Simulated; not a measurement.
Phonon calculation of TaN

The run: phonon calculation of TaN (P-6m2, 2 atoms in the cell). Method and program: DFT LDA, scalar-relativistic, plane waves, PAW, no spin polarisation.

The structure derives from an entry of the Crystallography Open Database. It belongs to a series of runs on one base structure; here: zone-centre phonons at 16 GPa.

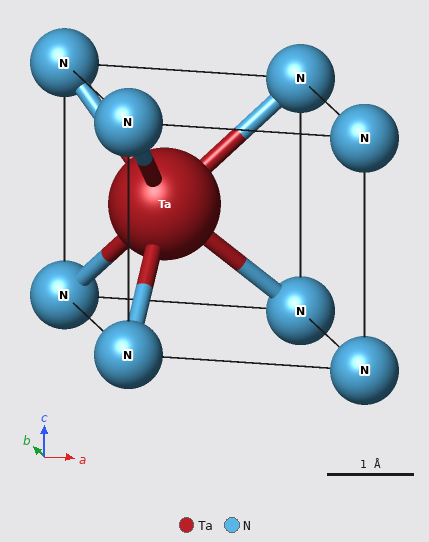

The structure as given in the input (ball-and-stick view of the cell of the calculation, seen slightly off an axis).

Summary:

- outcome: converged
- space group (tolerance 0.01 Å): P-6m2 (187)
- electrons treated: 18
- free energy: −10059.2407 eV
- Fermi energy: 21.548 eV
- gap on the k-point mesh: none (metallic)
- hardware: 1 thread of Intel Xeon @ 2.50GHz (Skylake/Cascade Lake), 189 GiB of memory available, shared host
- wall time: 3.1 min
- peak memory: 0.85 GiB

Remarks:

Results are sensitive to the k-point mesh. Spin–orbit coupling is left out, which matters for Ta.

The input:
```yaml
crystal:
  lattice:
    - [2.867069, 0.0, 0.0]
    - [-1.4335345, 2.4829545884, 0.0]
    - [0.0, 0.0, 2.8191600824]
  atoms:
    - { symbol: Ta, position: [0.3333333333, 0.6666666667, 0.5] }
    - { symbol: "N", position: [0.0, 0.0, 0.0] }
basis:
  ecutwfc: 420
kpoints:
  mp_grid: { grid: [18, 18, 14] }
hamiltonian:
  xc: lda
scf:
  occupations: { method: fermi_dirac, width: 0.15 }
output:
  eigenvalues: true
phonons:
  method: dfpt
  eigenvectors: true
```

Command:
```bash
dft run input.yaml --threads 1 --pin off --max-ram 3072MiB --backend cpu --events-out ev --progress --plain --runs-dir out
```

Output:
```
zone centre: on kpoints.mp_grid the ground state, and the responses unless they are solved on pairs of k-points, stand on 728 of the mesh's 4536 k-points, reduced under 4 symmetry operations, with k and −k counted as one. Each operation leaves every solved displacement unchanged or reverses it
Engine: dft, x86_64-unknown-linux-gnu
Pseudopotentials: kind: paw
Pseudopotential: Ta, paw, valence charge 13, recommended cutoff 420 eV (normal), Ta.paw
Pseudopotential: N, paw, valence charge 5, recommended cutoff 420 eV (normal), N.paw
Functional definition: SPW92
  exchange = slater_x
  correlation = pw_c
Crystal: 2 atoms, lattice volume = 20.069 Å³
Basis set: ecut = 420 eV, 405 PW (Γ), exchange–correlation on 40×40×40 points (8 copies of the dense FFT grid, shifted against one another)
Bands: 13, of which v1, the nominal top of the filled ones, is band 9 counted from 1 (8 counted from 0)
Symmetry: 12 space group operations
k-points: 728 of 4536 (irreducible under 4 space group operations, time reversal used)
Non-local potential: Ta, projectors of the file, l = 0: 3, l = 1: 2, l = 2: 2, l = 3: 1
Non-local potential: N, projectors of the file, l = 0: 2, l = 1: 2, l = 2: 1
PAW form: soft (Blöchl's): semilocal exchange-correlation on the pseudo side does not see the compensation charge
PAW frozen core: Ta, regenerated for the run's functional, and the local potential with it (the file was generated under x = pbe(κ = 0.804, μ = 0.2195149727645171), c = pbe(β = 0.06672455060314922))
PAW frozen core: N, regenerated for the run's functional, and the local potential with it (the file was generated under x = pbe(κ = 0.804, μ = 0.2195149727645171), c = pbe(β = 0.06672455060314922))
PAW one-centre angular grid: Ta, 590 points (default); XC on 64 Gauss nodes
PAW one-centre angular grid: N, 110 points (default); XC on 64 Gauss nodes
Initial density: superposition of atomic densities (neutral atoms: chi_scale 0, normalization atom), corrected by the library's trained network
Initial wavefunctions: pseudopotential atomic-orbital guess
Functional: x = slater, c = lda
SCF iter   1: F=—  HF=-10059.255837 eV  |F-HF|=—  |Δ(HF+E_count)|=         —  Δρ=1.74e-2  dr2=6.45e-2  ethr=1.77e-3  ⟨swp⟩=5.4  Hψ=47399  notcnv=0
preconditioner: auto → none  [metal: Δε(μ)=0.083 eV  Ē_g=11.552 eV  σ=0.150 eV  W_gap=0.14  n_scr=8 (ndim 8)  ℏωp=26.2 eV  f_vac=0.000  D(μ)=0.13/eV (n_scr^D=0)  sad-step TF]
SCF iter   2: F=—  HF=-10059.248733 eV  |F-HF|=—  |Δ(HF+E_count)|=   7.10e-3  Δρ=1.15e-2  dr2=3.17e-2  ethr=3.58e-4  ⟨swp⟩=1.0  Hψ=15288  notcnv=0
SCF iter   3: F=—  HF=-10059.240797 eV  |F-HF|=—  |Δ(HF+E_count)|=   7.94e-3  Δρ=1.40e-3  dr2=1.77e-4  ethr=1.76e-4  ⟨swp⟩=2.2  Hψ=12389  notcnv=0
SCF iter   4: F=—  HF=-10059.240712 eV  |F-HF|=—  |Δ(HF+E_count)|=   8.55e-5  Δρ=2.80e-4  dr2=9.52e-6  ethr=9.85e-7  ⟨swp⟩=2.1  Hψ=15672  notcnv=0
SCF iter   5: F=—  HF=-10059.240706 eV  |F-HF|=—  |Δ(HF+E_count)|=   5.56e-6  Δρ=2.27e-5  dr2=5.04e-8  ethr=5.29e-8  ⟨swp⟩=2.9  Hψ=15897  notcnv=0
SCF iter   6: F=—  HF=-10059.240706 eV  |F-HF|=—  |Δ(HF+E_count)|=   1.28e-7  Δρ=3.59e-6  dr2=6.41e-10  ethr=2.80e-10  ⟨swp⟩=2.0  Hψ=16015  notcnv=0
SCF iter   7: F=—  HF=-10059.240706 eV  |F-HF|=—  |Δ(HF+E_count)|=  2.29e-10  Δρ=4.77e-7  dr2=2.38e-11  ethr=3.56e-12  ⟨swp⟩=2.6  Hψ=14900  notcnv=0
SCF iter   8: F=-10059.240706 eV  HF=-10059.240706 eV  |F-HF|=1.82e-12  |Δ(HF+E_count)|=  7.28e-12  Δρ=4.65e-8  dr2=2.32e-13  ethr=1.00e-12  ⟨swp⟩=6.1  Hψ=40012  notcnv=0
SCF 1 converged in 8 iterations: F = -10059.240706 eV  dr2 = 2.32e-13
  greatest PAW one-centre occupation: 1.000 electrons in one spin orbital (limit 2), on the Ta atom at site 0 (counted from 0), in its partial waves of l = 0
```

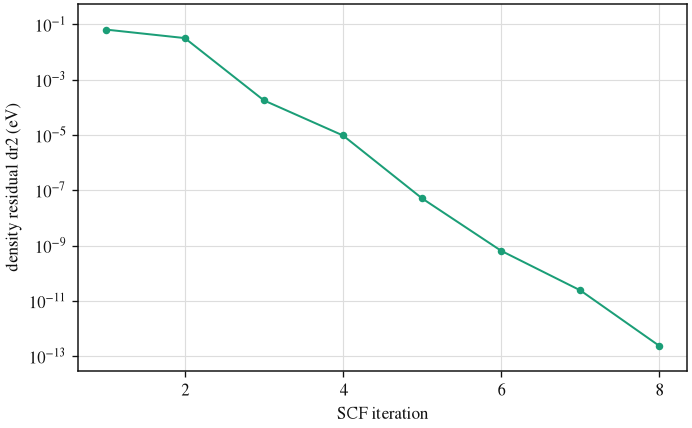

Convergence of the self-consistent field: density residual dr2 against the SCF iteration. The residual falls at every step.

```
DFPT response loops at Γ: preconditioner auto → Kerker (q_TF=auto, 2.679 Å⁻¹) (partly filled bands, converged f_vac=0.000); β = 1.00, the filter's whole step (`scf.mixing.beta` (0.50) is not read by the response loops under this deck's `scf.mixing.preconditioner`; to damp them name `kerker` or `kerker_dos`, under which they read `scf.mixing.beta`, and type it under 1.00, their step now; both keys bind the ground state too); Broyden in place of MSR1
SCF converged after 8 iterations
Free energy (F): -10059.240706 eV
Harris-Foulkes:  -10059.240706 eV  (|F-HF|=1.82e-12)
Internal energy: -10059.230061 eV  (E = F + TS)
E sigma→0 (E₀):  -10059.235384 eV
Entropy (-TS):   -0.010646 eV (-5.323 meV/atom)
Fermi energy:    21.547550 eV
--- Per-component energies (eV) ---
  E_band       = -29.885411
  E_kinetic    = 505.023912
  E_local      = -561.983567  (includes V_loc(G=0)·N_el)
  E_nonlocal   = 67.984131
  E_hartree    = 191.564416
  E_xc         = -279.491624
  E_vxc        = -284.131226  (∫ρ·V_xc dr)
  E_paw        = -8268.305892  (= ΣΔE_a)
  E_vpaw       = -139.907742  (= ΣTr[D̂ρ^β])
  E_aug_tail   = 0.000253  (compensation charges beyond the density's cutoff)
  E_ewald      = -1714.360636
  E_core_change = 0.338947  (= ΣΔE_core)
  E_smearing   = -0.010646  (= −TS)
  E_closure    = 0.000000  (closes the sum)
  Σ components = -10059.240706   (vs F -10059.240706, Δ=0.00e0)
--- Band table (eV; the first three rows and the last of 728) ---
  k-point 0: bands = ["-46.7065", "-13.0488", "-12.7363", "-12.7363", "3.4148", "16.6360", "16.6360", "16.9556", "18.5075", "24.3709", "25.3820", "25.3820", "25.8514"]
  k-point 1: bands = ["-46.7031", "-13.1133", "-12.7312", "-12.7312", "3.5391", "16.6058", "16.6817", "16.6817", "18.8067", "24.5431", "24.5899", "24.5899", "26.4349"]
  k-point 2: bands = ["-46.6935", "-13.2904", "-12.7168", "-12.7168", "3.8937", "15.8056", "16.8115", "16.8115", "19.5239", "23.5879", "23.5879", "25.0049", "26.8024"]
  k-point 727: bands = ["-46.5330", "-13.8767", "-13.6372", "-13.1427", "5.6235", "13.3806", "14.3837", "17.2728", "20.4854", "26.1138", "26.9970", "28.1631", "29.2193"]
--- Phonons (Γ-DFPT): 4 representative perturbations + reference, on 728 of 4536 k-points (Σ response iterations 12) ---
  k mesh reduced under 4 symmetry operations, with k and −k counted as one. Each operation leaves every solved displacement unchanged or reverses it
  ASR residual: 7.067e-5 → 0.000e0 eV/Å²; symmetrization residual: 3.997e-7 eV/Å²
  ASR residual per site (eV/Å²): 7.07e-5 1.84e-5
  Γ frequencies (cm⁻¹): 0.00 0.00 0.00 576.68 576.68 617.99
  non-analytic LO–TO correction: not included (Born effective charges unavailable; polar crystals: no LO–TO splitting at Γ)
```

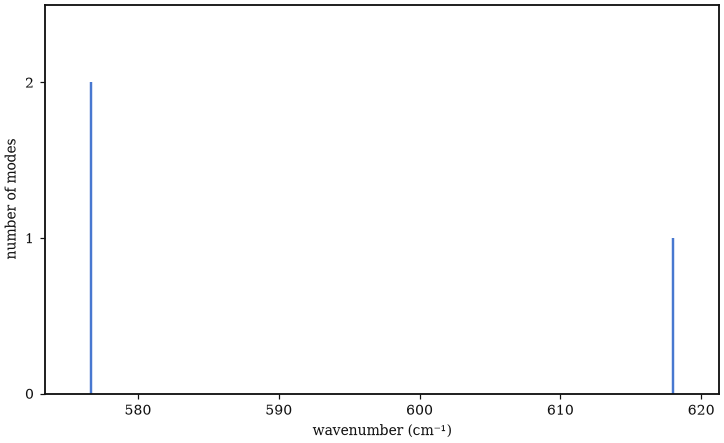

Optical phonons at the zone centre (no LO–TO term); neighbouring modes closer than 3 cm⁻¹ are counted in one stick. 3 modes from 577 to 618 cm⁻¹, none imaginary.

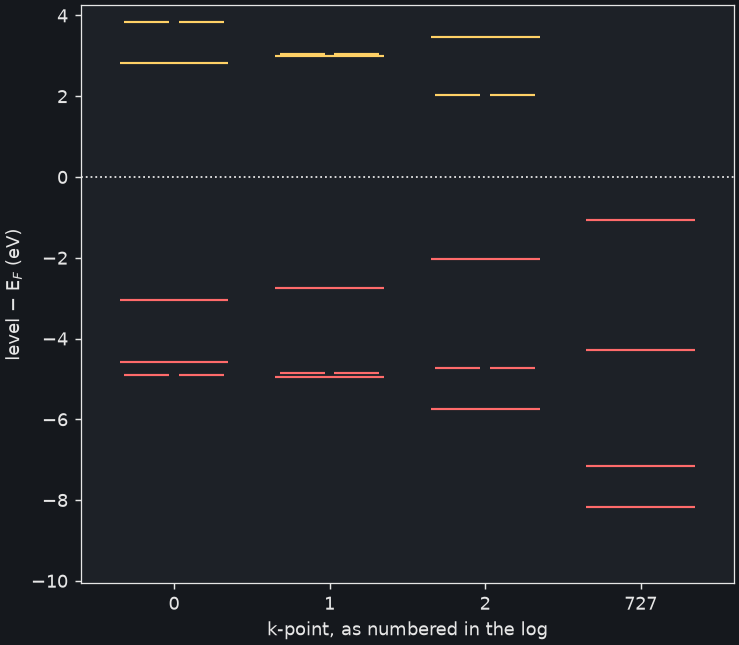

Kohn–Sham levels near the Fermi level (dotted) at the few k-points that the log prints; levels within 0.02 eV of each other stand side by side. The system is metallic on the full mesh.
